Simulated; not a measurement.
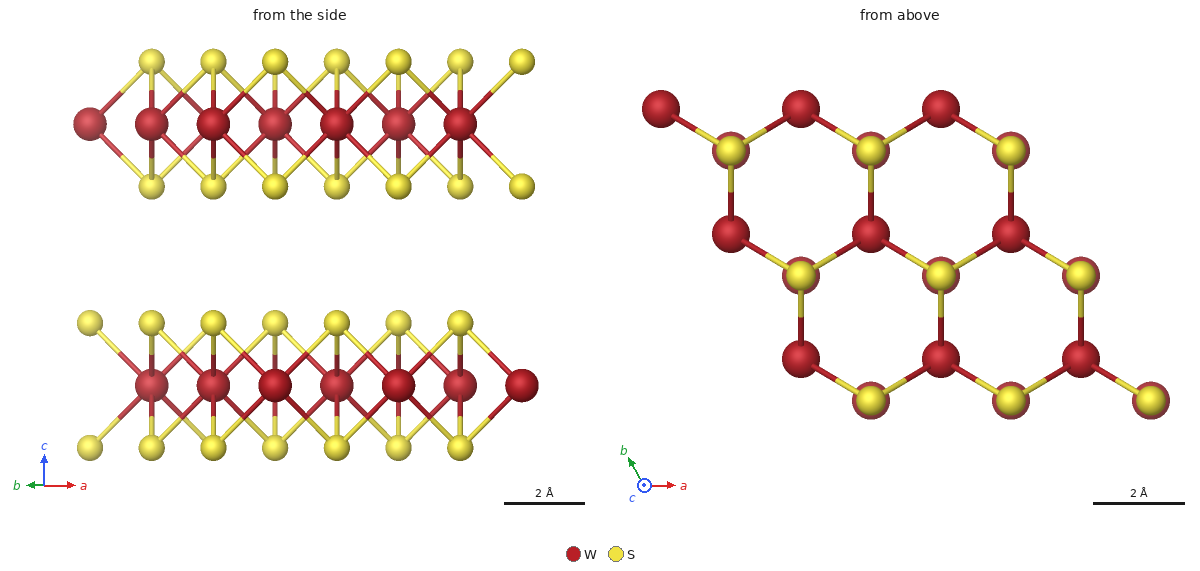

A ball-and-stick picture of a periodic slab, seen from the side and from above. The surface normal points up in side views; the vacuum is left out. 3×3 cells are drawn in the plane, with atoms at the edges repeated.

The cell holds 2 W, 4 S.

### With which atoms do the two faces end?

The top face ends in S, the bottom face in S. The two faces are alike.

### What height do the atoms span?

About 10 Å from the lowest to the highest atom.

### Go down through the slab and list the planes.

Six planes: S / W / S / S / W / S.

The structure was taken from a structure listed in the Materials Project. The cell was then strained or its atoms displaced on purpose. It went into a calculation with the program.

Run time: the r2SCAN single point behind this (6 atoms in its input) took 62 s of wall time on one thread of Intel Xeon at 2.7 GHz, with a peak memory of 1.1 GiB. The host was shared, so the time is rough. The program was a development build.
